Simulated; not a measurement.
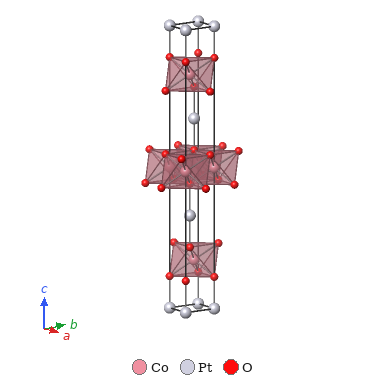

System: CoPtO₂, space group R-3m (No. 166). The picture shows the conventional cell.

Structure:
```cif
data_structure
_symmetry_space_group_name_H-M 'P 1'
_symmetry_Int_Tables_number 1
_cell_length_a 6.1179
_cell_length_b 6.1179
_cell_length_c 6.1179
_cell_angle_alpha 26.555
_cell_angle_beta 26.555
_cell_angle_gamma 26.555
_cell_volume 40.34
loop_
_atom_site_label
_atom_site_type_symbol
_atom_site_fract_x
_atom_site_fract_y
_atom_site_fract_z
_atom_site_occupancy
Co1 Co 0.50000 0.50000 0.50000 1
Pt1 Pt 0.00000 0.00000 0.00000 1
O1 O 0.88776 0.88776 0.88776 1
O2 O 0.11224 0.11224 0.11224 1
```

How it was computed, with an electronic-structure code: third-order Birch-Murnaghan fit to density functional energies at scaled volumes of the given relaxed cell, shape and atoms relaxed at each volume (as far as symmetry leaves them free); energies count from the fitted minimum; plane waves with PAW datasets, Γ-centred k mesh. Level: PBEsol, no spin polarisation.

- wave cutoff: 420 eV
- k mesh: 18×18×18
- occupations: Gaussian
- smearing width: 0.1 eV

What does the calculation give for the energy above the minimum and pressure against volume? The volume takes the values 9.481, 9.783, 10.086, 10.388, 10.691 Å³/atom.

A third-order Birch–Murnaghan fit gives V0 = 10.08 Å³/atom, B0 = 260 GPa and B′ = 4.9. The energy above the minimum is 33.1 meV/atom at volume 9.481 Å³/atom and 26.3 meV/atom at 10.691 Å³/atom; the lowest computed point is at volume 10.086 Å³/atom (0.0 meV/atom), and no other minimum shows. The pressure falls from 18.66 GPa at volume 9.481 Å³/atom to −13.15 GPa at 10.691 Å³/atom, and changes sign near 10.09 Å³/atom. The solid is metallic at every point.

```json
{"volume (Å³/atom)": "9.481", "energy above the minimum (meV/atom)": "33.1", "pressure (GPa)": "18.66"}
{"volume (Å³/atom)": "9.783", "energy above the minimum (meV/atom)": "7.8", "pressure (GPa)": "8.51"}
{"volume (Å³/atom)": "10.086", "energy above the minimum (meV/atom)": "0.0", "pressure (GPa)": "-0.01"}
{"volume (Å³/atom)": "10.388", "energy above the minimum (meV/atom)": "7.0", "pressure (GPa)": "-7.17"}
{"volume (Å³/atom)": "10.691", "energy above the minimum (meV/atom)": "26.3", "pressure (GPa)": "-13.15"}
```

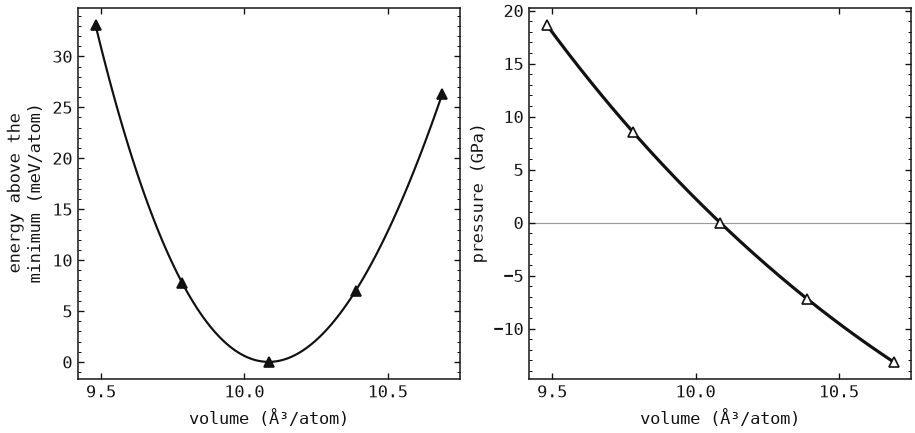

Keep in mind: no spin polarisation, a magnetic state may lie lower.

Wall times with 4 atoms in the input, where recorded: PBEsol fixed-volume relaxation (4 runs), 69 to 86 s each; PBEsol cell relaxation, 2.6 min. They ran on one thread of Intel Xeon 6975P-C (Granite Rapids). Launch command: `dft run input.yaml --threads 1 --pin off --max-ram 2560MiB --backend cpu --events-out ev --progress --plain --runs-dir out`. Each time covers all that its run computed. The hosts were shared, and the program was a development build.
